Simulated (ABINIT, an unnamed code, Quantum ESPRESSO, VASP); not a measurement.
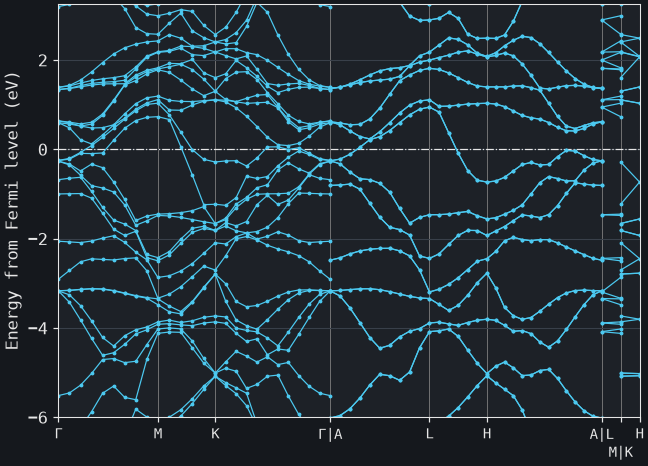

Band structure. Energies are counted from the Fermi level.

Which system does the plot belong to?
A. AlN, space group P6_3/mmc, 4 atoms in the cell (a = 3.301 Å, c = 4.138 Å (hexagonal axes)); HSE06
B. wurtzite AgI, space group P6_3mc (No. 186), 4 atoms in the cell (a = 4.590 Å, c = 7.520 Å (hexagonal axes)); r2SCAN
C. rocksalt NiO, space group Fm-3m (No. 225), 2 atoms in the primitive cell (cubic a = 4.172 Å); PBE
D. AlV₂C, space group P6_3/mmc (No. 194), 8 atoms in the cell (a = 2.888 Å, c = 13.105 Å (hexagonal axes)); LDA

D. A metal: bands cross the Fermi level along this path. At K the nearest levels lie 0.29 eV below and 1.11 eV above the Fermi level. A hexagonal (primitive) lattice: the path Γ–M–K–Γ|A–L–H–A|L–M|K–H runs through the special points of its Brillouin zone.

Computed with Quantum ESPRESSO 7.5: LDA, GBRV 1.5 LDA, collinear spin, ferromagnetic start that ends with little or no moment, no spin-orbit coupling, 11×11×2 k mesh, 612 eV cutoff, Fermi-Dirac smearing of 0.05 eV.

The cell is at −9 GPa in this functional. The cell comes from a database of computed structures, and whether it is the stable form of this composition wasn't checked. Bands are joined in order of energy, so crossings between the computed points show as kinks or gaps.

Timing: PBE band structure in the unnamed code (2 atoms), 19 s on 2 threads. The hosts were shared with other jobs. One program was a development build of the unnamed code.
